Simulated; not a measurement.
```xyz
32
Lattice="6.4285 6.4285 6.4285 -6.4285 6.4285 -6.4285 -6.4285 -6.4285 6.4285" Properties=species:S:1:pos:R:3 pbc="T T T"
Ce   -6.4268    3.2160    3.2031
Ba   -6.4270    0.0056    6.4117
Ba   -3.2184    3.2154    6.4116
Ba   -0.0027    3.2153    3.2045
Ba   -3.2082   -0.0047    9.6328
Ba    0.0013    3.2154    9.6334
Ba   -6.4271    6.4250   -0.0073
Ba   -3.2076    9.6439   -0.0169
Ba   -6.4270    6.4225    6.4112
Ba   -9.6378    3.2153   -0.0075
Ba   -3.2177    6.4234    3.2044
Ba    0.0013    9.6439    3.2089
Ba   -9.6371    0.0046    3.2044
Ba    0.0014    6.4317    6.4207
Ba   -3.2164    3.2153   -0.0072
Ba   -3.2175    0.0046    3.2044
S    -9.2577    3.2155    3.1999
S    -3.2126    6.4302   -0.0103
S    -6.4290    3.2143    6.0361
S    -3.5891    3.2132    3.2003
S     0.0015    6.4301    3.2028
S    -3.2131    3.2150    9.6297
S    -3.2130    0.0015    6.4184
S     0.0002    3.2151    6.4189
S     3.2157    6.4290    6.4182
S    -6.4258   -3.2143    6.4186
S    -6.4262    6.0508    3.2014
S    -3.2126    9.6424    3.2022
S    -6.4271    6.4293   -3.2263
S    -3.2128    6.4292    6.4186
S    -6.4249    3.2154    0.3718
S    -6.4276    0.3838    3.2020
```

Computed without spin polarisation; Hubbard U of 5 eV on Ce f only.

The calculation used DFT PBE+U, scalar-relativistic, plane waves, PAW.

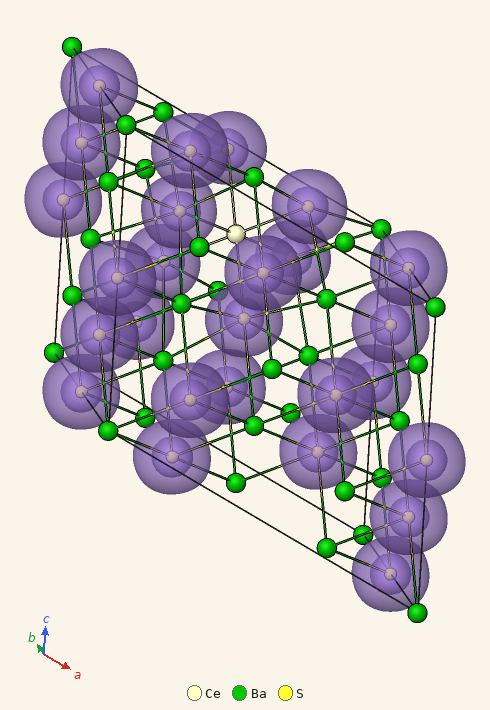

Ba15CeS16 (cell charge +2, with a compensating background) (cell with a defect). Isosurface of the electron localisation function at 0.8 (purple), seen at an oblique angle. Core shells and regions of very low density are left out. Sticks mark near contacts.

Describe the localisation domains.

The ELF exceeds this value in 16 regions wrapped around S (the valence shell of each), counted in one cell of 32 atoms. Any copies at cell faces, edges or corners count once. Profiles from the grid: Ce–S (2.83 Å): the ELF peaks at about 0.85 in the valence shell of S, 0.8 Å from its nucleus, and drops to about 0.25 between the two atoms (no shared electron pair shows on this line). Ba–S (3.21 Å): the ELF peaks at about 0.85 in the valence shell of S, 0.8 Å from its nucleus, and drops to about 0.10 between the two atoms (a largely ionic contact).

Cost: the PBE+U relaxation behind this (32 atoms in its input) needed 1.8 min (wall time) on 8 threads of Arm Neoverse V2, with a peak memory of 3.4 GiB. The command was `dft run input.yaml --threads 8 --pin off --max-ram 16384MiB --backend cpu --events-out ev --progress --plain --runs-dir out`. The host was shared, and the program was a development build.
